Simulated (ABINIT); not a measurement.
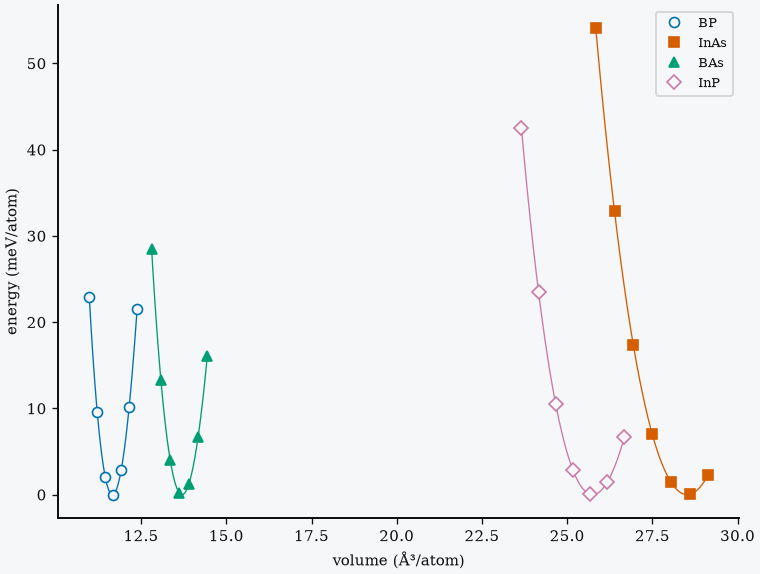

The plot gives the computed energy against volume, with one curve for each compound, for BAs, BP, InAs and InP (all in space group F-43m (No. 216)).

Method: plane-wave DFT, no spin polarisation; energies at scaled volumes of the given cell, shape and fractions fixed, counted from the fit's minimum, third-order Birch-Murnaghan fit (ABINIT 10.8.3). Level: r2SCAN.

```
       setting             value
   occupations       Fermi–Dirac
smearing width           0.05 eV
    potentials  JTH PAW PBE v2.0
```

Settings that differ: BP: wave cutoff 653 eV, k mesh 10×10×10; InAs: wave cutoff 707 eV, k mesh 7×7×7; BAs: wave cutoff 490 eV, k mesh 10×10×10; InP: wave cutoff 707 eV, k mesh 8×8×8.

Tabulate the plotted points.

BP:
```
volume (Å³/atom)  energy (meV/atom)
           10.98              22.96
           11.21               9.56
           11.45               2.09
           11.68               0.02
           11.92               2.85
           12.15              10.15
           12.38              21.50
```

InAs:
```
volume (Å³/atom)  energy (meV/atom)
           25.84              54.08
           26.39              32.86
           26.94              17.39
           27.49               7.09
           28.04               1.51
           28.59               0.04
           29.14               2.30
```

BAs:
```
volume (Å³/atom)  energy (meV/atom)
           12.81              28.53
           13.08              13.32
           13.35               4.05
           13.63               0.19
           13.90               1.21
           14.17               6.66
           14.44              16.13
```

InP:
```
volume (Å³/atom)  energy (meV/atom)
           23.66              42.57
           24.16              23.49
           24.66              10.53
           25.17               2.89
           25.67               0.04
           26.17               1.46
           26.68               6.64
```

Note: pressures at fixed basis lie under the slope of the energies.

Timing: 4 timed runs behind this (r2SCAN equation of state; inputs of 2 atoms) needed 2.6 to 12 min of wall time each, on one thread of various AMD EPYC, Arm Neoverse and Intel Xeon processors. Launch command: `abinit run.abi > log 2>&1`. The hosts were shared with other jobs, which can slow a run.
